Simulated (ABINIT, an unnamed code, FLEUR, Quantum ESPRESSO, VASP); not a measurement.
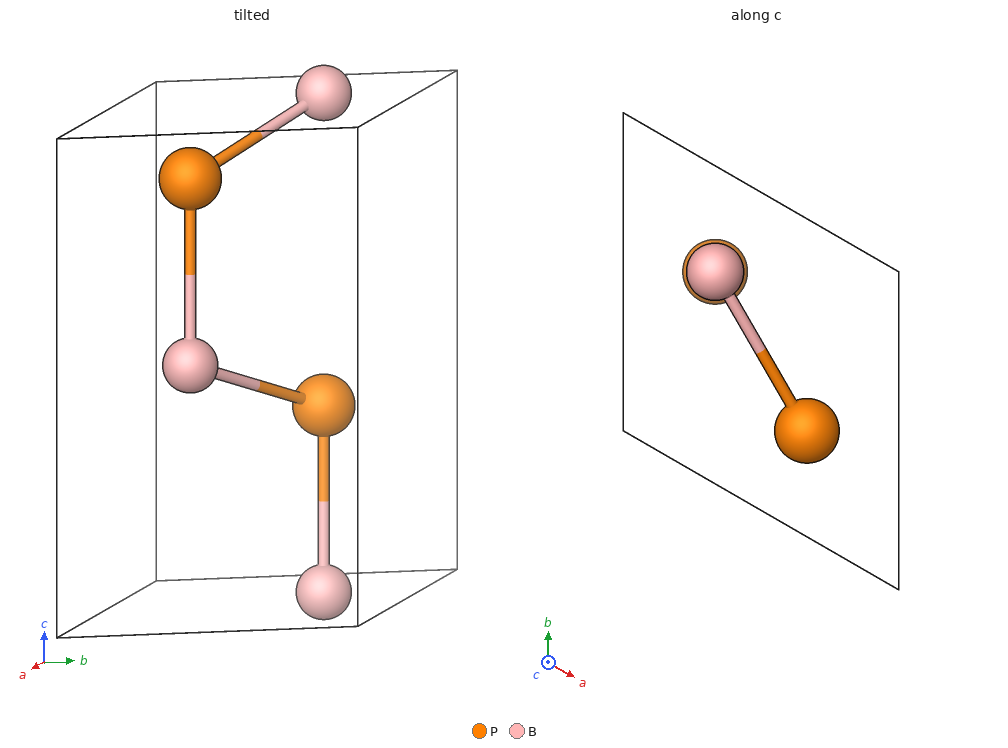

BP, wurtzite, space group P6₃mc (No. 186), a = 3.188 Å, b = 3.188 Å, c = 5.290 Å, α = 90.00°, β = 90.00°, γ = 120.00° (11.64 Å³/atom). The crystal in a ball-and-stick representation, seen slightly off an axis and along the c axis. The wireframe shows the conventional unit cell. The cell is a structure listed in the Materials Project. Other forms of this composition are known.

The cell was scaled uniformly, at fixed shape and fractional positions, in five programs or potential sets. Alike in all runs: functional PBE; k mesh 10 × 10 × 5 on the run's cell of 4 atoms; occupations fermi-dirac, width 0.05 eV; no spin polarisation; no spin-orbit coupling.

Energies from unnamed-code LAPW (all-electron):

```tsv
volume (Å³/atom)	E − E(lowest point) (meV/atom)
10.944	31.40
11.177	15.18
11.410	4.89
11.643	0.00
11.876	0.02
12.108	4.49
12.341	13.02
```

### Fit a third-order Birch-Murnaghan equation of state to these points.

V0 = 11.76 Å³/atom, B0 = 162 GPa and B0′ = 3.8. V0 lies 1.0 % above the volume of the cell as given.

The same fit in all programs:

| program | V0 (Å³/atom) | B0 (GPa) | B0′ |
| --- | --- | --- | --- |
| unnamed-code LAPW (all-electron) | 11.76 | 162 | 3.8 |
| Quantum ESPRESSO (SSSP 1.3 efficiency) | ? | ? | ? |
| VASP (PBE potentials, release 64 P, B) | 11.75 | 162 | 3.8 |
| FLEUR (all-electron) | 11.76 | 162 | 3.8 |
| ABINIT (JTH PAW PBE v2.0) | 11.77 | 163 | 3.8 |

### What does Quantum ESPRESSO (SSSP 1.3 efficiency) give?

V0 = 11.76 Å³/atom, B0 = 162 GPa and B0′ = 3.8. The other rows span 11.75 to 11.77 Å³/atom and 162 to 163 GPa.

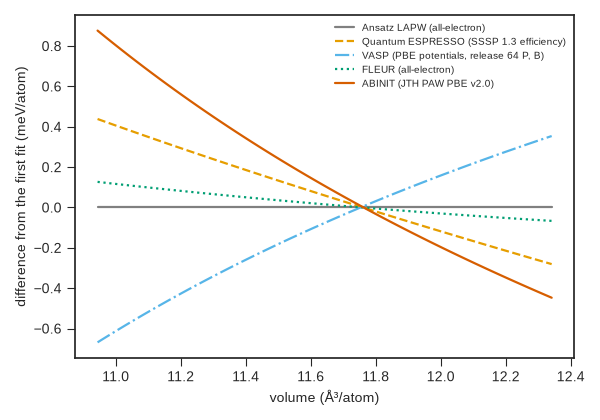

Each fitted curve, counted from its own minimum, less that of unnamed-code LAPW (all-electron). With one functional throughout, the spread comes from potentials, basis sets and numerical settings; B0′ is uncertain by a few tenths over so narrow a range.

Caveat: the cell was scaled at fixed shape and fractional positions, which overstates the stiffness of a crystal with free parameters, most of all of layers and chains.

Wall-clock times with 4 atoms in the input: PBE equation of state in the unnamed code, 22 s on 2 threads. The hosts were shared, and the unnamed code was a development build. The version of Quantum ESPRESSO was 7.5.
